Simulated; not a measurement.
## Run report: RbSb$_{2}$, band-structure calculation (part 2 of 2)

Continued. System: RbSb$_{2}$ (6 atoms in the cell). Method: DFT, r2SCAN+rVV10, plane waves, PAW, no spin polarisation; cutoff 500 eV, 8×8×4 k-mesh, Fermi–Dirac smearing of 0.03 eV. The structure derives from a Materials Project entry. The geometry comes from this level: r2scan-rvv10.

Geometry of the input (Å; fractional positions):
```
6.9518  -2.0874  0.0140
6.9518  2.0874  0.0140
-2.2711  0.0000  8.2723
Rb 0.8365  0.8365  0.3006
Rb 0.1635  0.1635  0.6994
Sb 0.5669  0.5669  0.3151
Sb 0.9031  0.9031  0.8909
Sb 0.0969  0.0969  0.1091
Sb 0.4331  0.4331  0.6849
```

**File v_z.tsv**
```
# z_ang	v_es[eV]	v_tot[eV]
# format = dft-planar-average/11
# xc	r2scan
# density_cutoff_ev	2500
# datasets	Rb=:simpson_from_first_knot:soft:shift=0	Sb=:simpson_from_first_knot:soft:shift=0
# lattice	6.951805813	-2.087367458	0.013975894
# lattice	6.951805813	2.087367458	0.013975894
# lattice	-2.271087701	0.000000000	8.272340891
# sites	6
# site	37	10.947631316	0.000000000	2.510346025
# site	37	0.684892609	0.000000000	5.789946654
# site	51	7.165826630	0.000000000	2.622561391
# site	51	10.533399833	0.000000000	7.395227095
# site	51	1.099124091	0.000000000	0.905065583
# site	51	4.466697295	0.000000000	5.677731287
0.000000	6.134754e0	-1.565300e0
0.119145	6.070207e0	-1.639693e0
0.238290	5.892121e0	-1.839398e0
0.357435	5.647417e0	-2.118871e0
0.476579	5.394346e0	-2.456803e0
0.595724	5.164867e0	-2.781757e0
0.714869	4.967425e0	-3.050800e0
0.834014	4.802274e0	-3.288632e0
0.953159	4.665521e0	-3.502476e0
1.072304	4.551024e0	-3.648634e0
1.191449	4.451111e0	-3.770382e0
1.310593	4.352441e0	-3.992156e0
1.429738	4.233601e0	-4.299060e0
1.548883	4.054445e0	-4.708095e0
1.668028	3.738893e0	-5.294431e0
1.787173	3.198312e0	-6.117600e0
1.906318	2.368925e0	-7.259806e0
2.025463	1.251428e0	-8.703759e0
2.144608	-5.214264e-2	-1.028522e1
2.263752	-1.338768e0	-1.179608e1
2.382897	-2.375466e0	-1.297618e1
2.502042	-2.981994e0	-1.364346e1
2.621187	-3.056431e0	-1.369796e1
2.740332	-2.580244e0	-1.310354e1
2.859477	-1.617917e0	-1.192891e1
2.978622	-3.059241e-1	-1.030726e1
3.097766	1.174726e0	-8.407650e0
3.216911	2.645758e0	-6.399790e0
3.336056	3.983882e0	-4.507578e0
3.455201	5.146180e0	-2.801163e0
3.574346	6.145263e0	-1.241142e0
3.693491	6.991553e0	1.509557e-1
3.812636	7.662217e0	1.281546e0
3.931780	8.135788e0	2.088215e0
4.050925	8.437678e0	2.527240e0
4.170070	8.608040e0	2.716852e0
4.289215	8.663428e0	2.794454e0
4.408360	8.608040e0	2.716852e0
4.527505	8.437678e0	2.527240e0
4.646650	8.135788e0	2.088215e0
4.765795	7.662217e0	1.281546e0
4.884939	6.991553e0	1.509557e-1
5.004084	6.145263e0	-1.241142e0
5.123229	5.146180e0	-2.801163e0
5.242374	3.983882e0	-4.507578e0
5.361519	2.645758e0	-6.399790e0
5.480664	1.174726e0	-8.407650e0
5.599809	-3.059241e-1	-1.030726e1
5.718953	-1.617917e0	-1.192891e1
5.838098	-2.580244e0	-1.310354e1
5.957243	-3.056431e0	-1.369796e1
6.076388	-2.981994e0	-1.364346e1
6.195533	-2.375466e0	-1.297618e1
6.314678	-1.338768e0	-1.179608e1
6.433823	-5.214264e-2	-1.028522e1
6.552967	1.251428e0	-8.703759e0
6.672112	2.368925e0	-7.259806e0
6.791257	3.198312e0	-6.117600e0
6.910402	3.738893e0	-5.294431e0
7.029547	4.054445e0	-4.708095e0
7.148692	4.233601e0	-4.299060e0
7.267837	4.352441e0	-3.992156e0
7.386981	4.451111e0	-3.770382e0
7.506126	4.551024e0	-3.648634e0
7.625271	4.665521e0	-3.502476e0
7.744416	4.802274e0	-3.288632e0
7.863561	4.967425e0	-3.050800e0
7.982706	5.164867e0	-2.781757e0
8.101851	5.394346e0	-2.456803e0
8.220996	5.647417e0	-2.118871e0
8.340140	5.892121e0	-1.839398e0
8.459285	6.070207e0	-1.639693e0
```

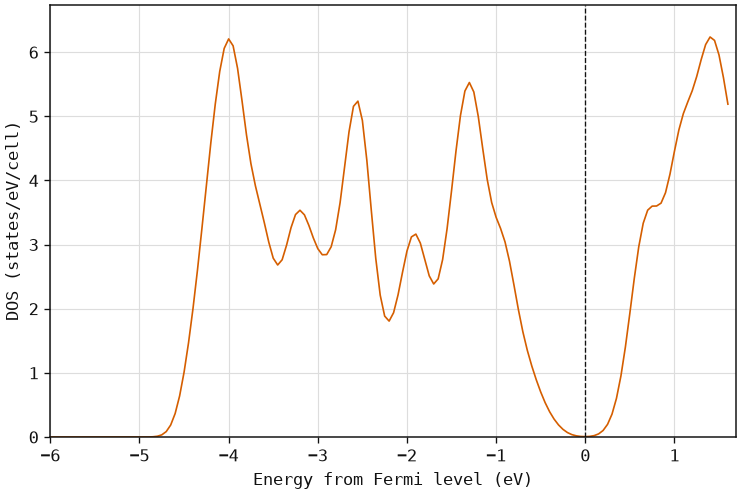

Fig. 1: Density of states (the curve is built from the levels of the k mesh with Gaussians 0.3 eV wide, which also blur the band edges), with energies from the Fermi level. The curves stop near 1.6 eV above the Fermi level, where the computed bands end. Small ripples come from the finite k-point mesh.

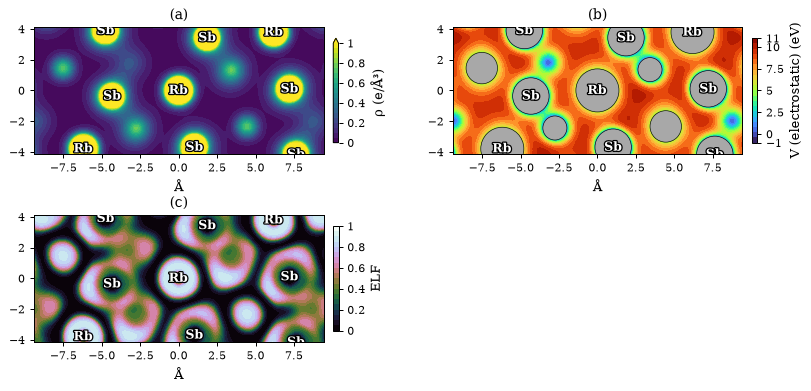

Fig. 2: (a) valence charge density (pseudo); (b) electrostatic potential energy of an electron; (c) electron localisation function on the (111) plane of the conventional cell. Grey discs, where drawn, cover atomic cores. Atoms in the plane: Rb and Sb. Rb–Sb (3.83 Å): ρ is about 0.06 e/Å³ halfway, with its minimum of 0.05 e/Å³ about 1.7 Å from Rb; the ELF peaks at about 0.70 in the valence shell of Sb, 1.4 Å from its nucleus, and drops to about 0.05 between the two atoms, which marks ionic bonding with no shared pair. Rb–Sb (4.35 Å): ρ at the midpoint is about 0.04 e/Å³, with its minimum of 0.03 e/Å³ about 1.9 Å from Rb; the ELF is about 0.05 at the midpoint (a largely ionic contact). Away from the nuclei the density in this plane falls to 0.01 e/Å³ at its lowest. The strong features right at Rb lie inside the PAW spheres (semicore, d or f shells) and say nothing about bonding. Outside the cores the potential energy rises away from the atoms and is highest about 2.1 Å from the nearest atoms; outside the discs it spans about 11 eV, and its zero is arbitrary. The fields are those of the smooth PAW valence density.

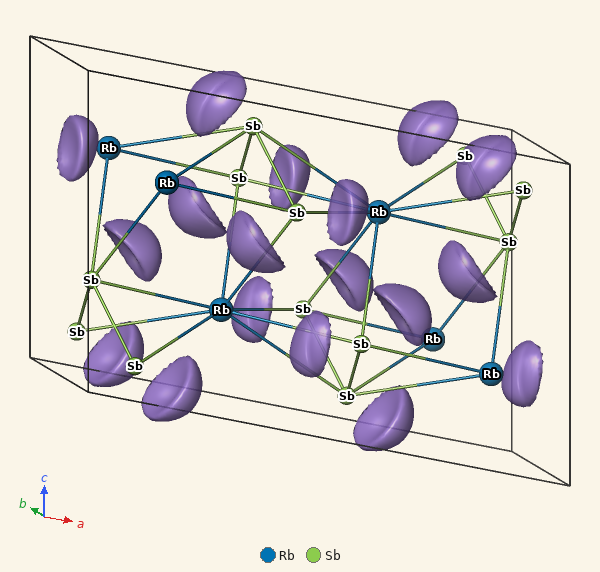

Fig. 3: Isosurface of the electron localisation function at 0.75 (purple), seen slightly off an axis. Core shells and regions of very low density are left out. Sticks mark near contacts. The outline is the cell set on symmetry axes. Values along some short contacts: Sb–Sb (2.84 Å): the ELF peaks at about 0.70 between the atoms. Rb–Sb (3.78 Å): the ELF peaks at about 0.65 in the valence shell of Sb, 1.4 Å from its nucleus, and drops to about 0.05 between the two atoms, as expected for ionic bonding with no shared pair.

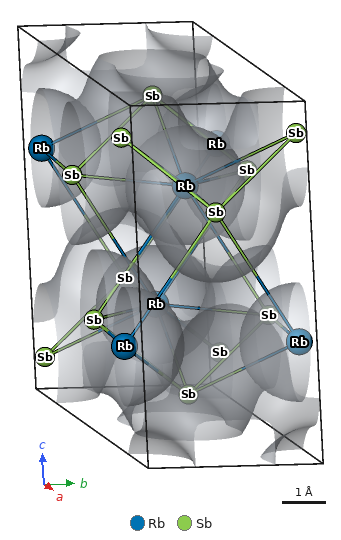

Fig. 4: Isosurface of the valence charge density (pseudo) at 0.1 e/Å³ (grey), seen slightly off an axis. Sticks mark near contacts. The outline is the cell set on symmetry axes. At this value the density is joined into chains; it holds about 90 % of the electrons treated as valence (semicore included). It is pinched off along the Rb–Sb (3.78 Å), Rb–Sb (3.83 Å) and Rb–Sb (3.91 Å) contacts. On the grid the lowest density along these lines, outside the cores, is 0.39 e/Å³ (Sb–Sb, 2.84 Å), 0.06 e/Å³ (Rb–Sb, 3.78 Å), 0.05 e/Å³ (Rb–Sb, 3.83 Å) and 0.04 e/Å³ (Rb–Sb, 3.91 Å).

**Results in brief**

| quantity | value |
| --- | --- |
| outcome | converged |
| space group (tolerance 0.01 Å) | C2/m (12) |
| electrons treated | 78 |
| free energy | −32544.0310 eV |
| Fermi energy | 6.562 eV |
| band gap | 0.60 eV |
| pressure | −0.01 GPa |
| largest force (length of the vector) | 0.008 eV/Å |
| hardware | 2 threads of Arm Neoverse V1, 24 GiB of memory available, shared host |
| wall time | 1.7 min (CPU time 3.5 min) |
| peak memory | 1.9 GiB |
